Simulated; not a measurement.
Consider Te2Mo.

```
Te Mo
1.0
     3.43426    0.00000    0.00000
     0.00000    0.00000  -13.33922
    -1.71713    2.97415    0.00000
Te Mo
4 2
Cartesian
  -0.1597 1.9828 -1.8748
  1.8768 0.9914 -8.4257
  -0.1597 1.9828 -11.4644
  1.8768 0.9914 -4.9135
  0.1570 1.9828 -6.6696
  1.5601 0.9914 0.0000
```

Space group Pm; not relaxed (largest force 0.9 eV/Å); computed without spin polarisation; PAW files of the earlier set (soft_1).

All numbers below come from DFT PBEsol+D3(BJ), scalar-relativistic, plane waves, PAW.

What will maps of the valence pseudo-density and electron localisation function show?

Answer. Te–Mo (2.65 Å): ρ at the midpoint is about 0.5 e/Å³; the ELF is about 0.55 at the midpoint.
Te–Mo (2.73 Å): the density is about 0.44 e/Å³ at the midpoint; the ELF is about 0.55 at the midpoint.

Does the calculation make it a metal, or give it a gap?

Answer. It is gapped, with a Kohn–Sham gap of 0.33 eV at the computed k-points (the band edges may lie off the mesh, which would make the gap smaller).

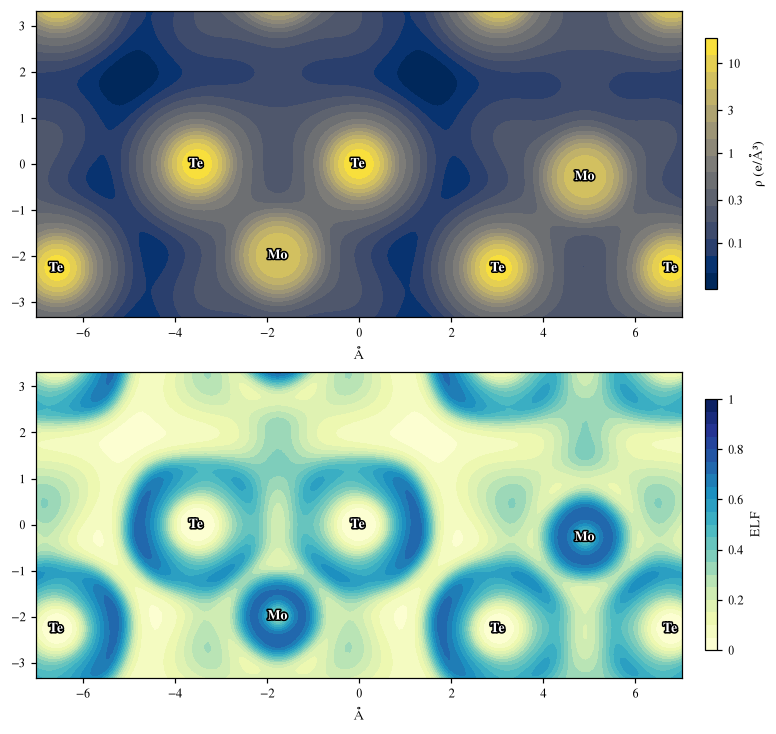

Computed valence pseudo-density and electron localisation function on the (101) plane of the conventional cell, in this order. 

Cost: the PBEsol+D3(BJ) single point behind this (6 atoms in its input) took 2.9 min (wall time) on 2 threads of Arm Neoverse N1, with a peak memory of 1.2 GiB. Launch command: `dft run input.yaml --threads 2 --pin off --max-ram 4096MiB --backend cpu --events-out ev --progress --plain --runs-dir out`. The host was shared, and the program was a development build.
